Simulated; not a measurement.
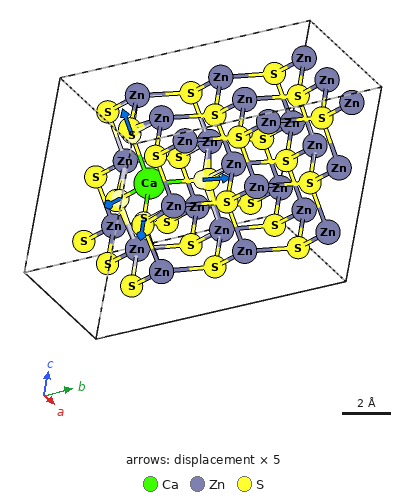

This is a relaxation of a defect cell of composition CaZn$_{26}$S$_{27}$. The starting structure is drawn faded, the final one solid; blue arrows show the displacements, magnified 5 times.

A ball-and-stick model of the cell of the calculation (origin shifted), seen slightly off an axis.

Method: DFT PBE, scalar-relativistic, plane waves, PAW. (plane-wave cutoff 420 eV; k-point mesh 2 × 2 × 2; occupations gaussian; smearing width 0.02 eV; no spin polarisation; atoms relaxed in a fixed cell; force threshold 0.03 eV/Å; at most 40 steps)

Atoms of which element are displaced furthest, and by how much?

Sulfur: up to 0.25 Å, against 0.05 Å for zinc.

What did the optimiser do to the structure, and how much energy did it gain?

The largest moves, 0.25 Å, are those of S atoms. Largest moves by element: S 0.25 Å, Zn 0.05 Å. Ca stays in place. The lattice vectors keep their values. Some distances before and after: Ca–S 2.357 → 2.606 Å, S–Zn 2.357 → 2.323 Å. Among the angles between lasting bonds that change: S–Zn–S 109.5° → 103.4°, Ca–S–Zn 109.5° → 104.3°, Zn–S–Zn 109.5° → 114.1°. After 3 accepted moves (4 points after the start) the energy has fallen by 1.411 eV per cell of the calculation. Largest force component: 1.8 eV/Å at the start, 0.0059 eV/Å at the end. 1 step only repeated the SCF at the same geometry. The run took 91 s on 8 threads of Arm Neoverse V1 (shared host), peak memory 4.7 GiB.
